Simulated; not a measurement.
InGaP2

```yaml
crystal:
  lattice:
    - [3.99900, 0.00000, 0.00000]
    - [-1.99950, 3.46324, 0.00000]
    - [0.00000, 0.00000, 19.68561]
  atoms:
    - { symbol: In, position: [0.33333, 0.66667, 0.16738] }
    - { symbol: In, position: [0.00000, 0.00000, 0.50071] }
    - { symbol: In, position: [0.66667, 0.33333, 0.83405] }
    - { symbol: Ga, position: [0.00000, 0.00000, 0.00006] }
    - { symbol: Ga, position: [0.66667, 0.33333, 0.33340] }
    - { symbol: Ga, position: [0.33333, 0.66667, 0.66673] }
    - { symbol: P, position: [0.00000, 0.00000, 0.11936] }
    - { symbol: P, position: [0.66667, 0.33333, 0.45270] }
    - { symbol: P, position: [0.33333, 0.66667, 0.78603] }
    - { symbol: P, position: [0.33333, 0.66667, 0.29653] }
    - { symbol: P, position: [0.00000, 0.00000, 0.62986] }
    - { symbol: P, position: [0.66667, 0.33333, 0.96319] }
```

Space group R3m; a cell that goes back to a database of computed crystals (as listed there, or changed since), not necessarily the ambient phase.

Computed with DFT PBEsol, scalar-relativistic, plane waves, PAW.

Question: Predict the valence pseudo-density and electron localisation function between the atoms.

Answer: Ga–P (2.35 Å): ρ at the midpoint is about 0.55 e/Å³; the ELF peaks at about 0.90 in the valence shell of P, 0.8 Å from its nucleus, and is about 0.75 at the midpoint.
In–P (2.54 Å): ρ at the midpoint is about 0.46 e/Å³; the ELF peaks at about 0.90 in the valence shell of P, 0.8 Å from its nucleus, and is about 0.55 at the midpoint.

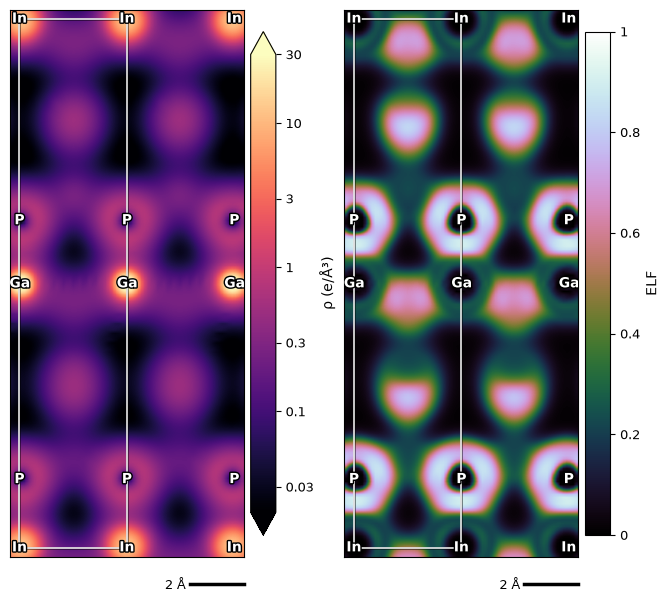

Computed valence pseudo-density and electron localisation function on the (100) plane of the conventional cell, in this order. 

The density is the valence pseudo-density of a PAW calculation; it isn't the true density close to the nuclei.

A run of the PBEsol single point behind this (4 atoms in its input) took 51 s of wall time on 2 threads of Intel Xeon at 2.5 GHz (Skylake/Cascade Lake), with a peak memory of 0.61 GiB. The command was `dft run input.yaml --threads 2 --pin off --max-ram 5120MiB --backend cpu --events-out ev --progress --plain --runs-dir out`. The host was shared with other jobs. The program was a development build.
